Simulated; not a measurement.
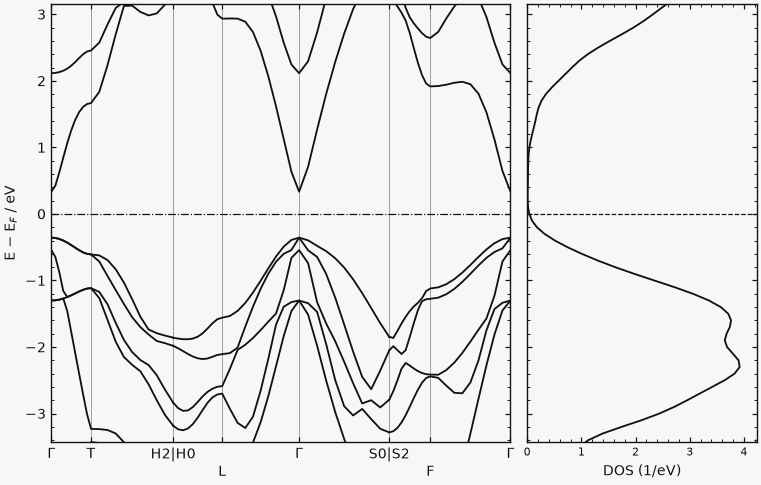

Band structure and density of states. Energies are counted from the Fermi level. The DOS curve is built from the levels of the k mesh with Gaussians 0.55 eV wide, which also blur the band edges; ripples of that width can come from the mesh.

Question: Which system does the plot belong to?
A. SnP, space group I4mm (No. 107), 2 atoms in the primitive cell (a = 3.841 Å, c = 6.070 Å (tetragonal axes)); r2SCAN+rVV10+SOC
B. antifluorite-type K₂S, space group Fm-3m (No. 225), 3 atoms in the primitive cell (cubic a = 7.414 Å); PBEsol
C. hcp Pb, space group P6_3/mmc, 2 atoms in the cell (a = 3.480 Å, c = 5.590 Å (hexagonal axes)); PBEsol
D. ZnCdSe₂, space group R3m (No. 160), 4 atoms in the primitive cell, relaxed with r2SCAN (a = 4.159 Å, c = 20.590 Å (hexagonal axes)); PBE

Answer: D. A semiconductor. The gap along this path is 0.69 eV and direct: both edges lie at Γ. Two bands meet at the valence-band top at Γ: it is doubly degenerate (spin aside). The next level lies only 0.19 eV lower. The direct gaps are 0.69 eV at Γ, 2.27 eV at T and 4.49 eV at L. A rhombohedral lattice: the path Γ–T–H2|H0–L–Γ–S0|S2–F–Γ runs through the special points of its Brillouin zone.

Level of theory: PBE, built-in PAW set, no spin polarisation, no spin-orbit coupling, 8×8×8 k mesh, 420 eV cutoff.

Spin-orbit coupling is left out, which matters for Se. LDA, GGA and most meta-GGA functionals understate gaps. The cell comes from a database of computed structures, and whether it is the stable form of this composition wasn't checked. In reduced coordinates of the cell that was run, L is (0.5, 0, 0) and F is (0.5, 0.5, 0).

Time and hardware: 4 timed runs behind this (inputs of 2 to 4 atoms) needed 2.4 to 92 s of wall time each, on 1 to 2 threads of various AMD EPYC, Arm Neoverse and Intel Xeon processors. Among them: PBEsol band structure (2 runs, 2 to 3 atoms), 2.4 to 2.6 s each on 2 threads; PBE band structure (4 atoms), 15 s on 2 threads. The times give a sense of scale, and aren't a controlled comparison. The hosts were shared, so the times are rough. The program was a development build.
